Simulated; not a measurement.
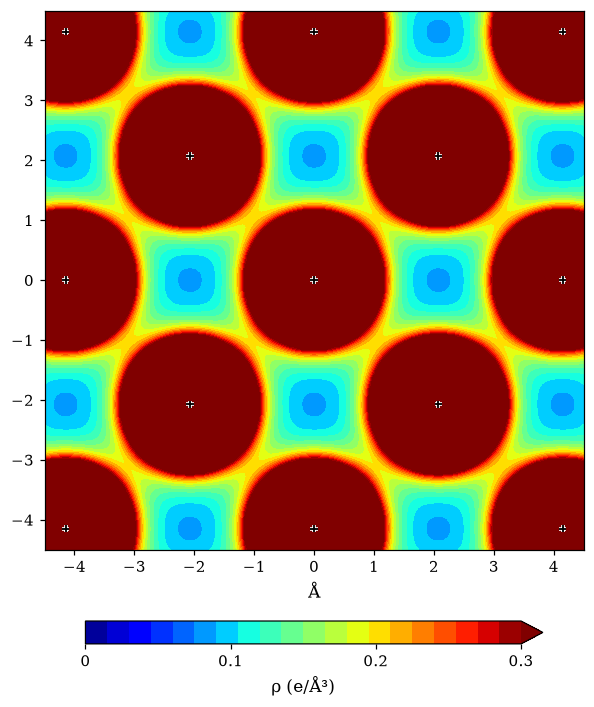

The valence charge density (pseudo) on a plane through atoms (crosses mark nuclei in the plane).

Level of theory: DFT PBE, scalar-relativistic, plane waves, PAW.

Candidates:
A. Ag, a = 4.15 Å, b = 4.15 Å, c = 4.15 Å, α = 90.00°, β = 90.00°, γ = 90.00°. Space group Fm-3m; computed without spin polarisation.
B. Si27Ge4Ru (cell charge +1, with a compensating background) (cell with a defect), a = 9.53 Å, b = 9.53 Å, c = 9.53 Å, α = 109.47°, β = 109.47°, γ = 109.47°. The program warned that a starting moment wasn't kept; spin-polarised, but the moments vanished.
C. Si, a = 5.47 Å, b = 5.47 Å, c = 5.47 Å, α = 90.00°, β = 90.00°, γ = 90.00°. Space group Fd-3m; a cell that goes back to a database of computed crystals (as listed there, or changed since), not necessarily the ambient phase.

Which candidate gave the map?

Candidate A: Ag on the (010) plane of the conventional cell, which holds Ag. Ag–Ag (2.93 Å): ρ is about 0.2 e/Å³ halfway.

Wall-clock times: PBE cell relaxation (2 runs), 0.37 to 13 s each on 1 to 8 threads; PBE relaxation (32 atoms), 40 s on 4 threads. They ran on AMD EPYC 9R45 (Zen 5) or Intel Xeon Platinum 8375C (Ice Lake). This isn't a like-for-like benchmark. The hosts were shared, so the times are rough. The program was a development build.
